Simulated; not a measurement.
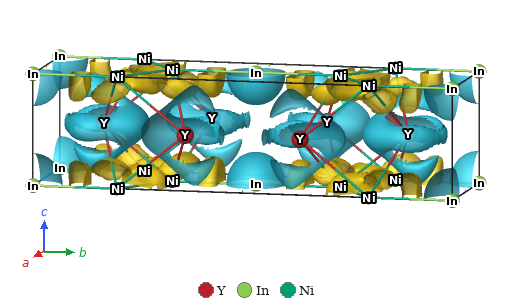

Figure 1: Y$_{2}$InNi$_{2}$. Deformation density (self-consistent density less superposed neutral spherical atoms): yellow surfaces at +0.02 and cyan ones at −0.02 e/Å³, in the conventional cell seen slightly off an axis (the regions close to the nuclei are left out). Cores are masked to 1.0 Å (Y), 0.9 Å (In) and 0.8 Å (Ni).

Space group Cmmm; computed without spin polarisation. The cell comes from a database of computed structures, not from a measurement.

Theory: DFT PBE, scalar-relativistic, plane waves, PAW.

Core electrons are frozen (PAW), so the fields are smoothed inside the atomic spheres.

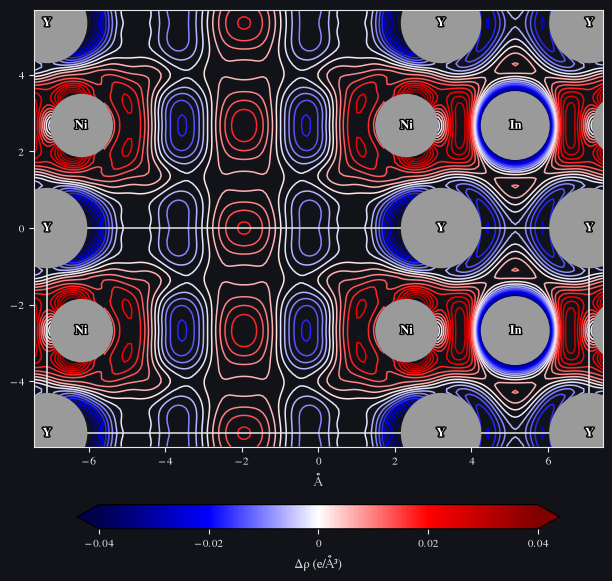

Also shown: a map on the (101) plane of the conventional cell, with grey discs over the atomic cores.

> Where does charge go when the atoms form this crystal?

Ni–Ni (2.39 Å): Δρ is +0.03 e/Å³ at the midpoint (this contact isn't in the plane drawn).
- Ni–Y (2.82 Å): Δρ is +0.008 e/Å³ at the midpoint.
- In–Ni (2.83 Å): Δρ is +0.03 e/Å³ at the midpoint.
- In–Y (3.31 Å): Δρ is about zero at the midpoint.
- Over the whole cell, outside the masked cores, the largest gain lies at the edge of the masked core of Ni, and the largest loss lies at the edge of the masked cores of Y and In.
- In all about 0.16 e an atom is rearranged against the free atoms.
- Bader charges: Y +1.46, In −0.86 and Ni −1.03 e. Among metals such charges hang on how the charge between the atoms is shared out.

The run behind this (5 atoms in its input) took 75 s of wall time on 2 threads of Arm Neoverse N1, with a peak memory of 0.78 GiB. Command: `dft run input.yaml --threads 2 --pin off --max-ram 4096MiB --backend cpu --events-out ev --progress --plain --runs-dir out`. The host was shared, and the program was a development build.
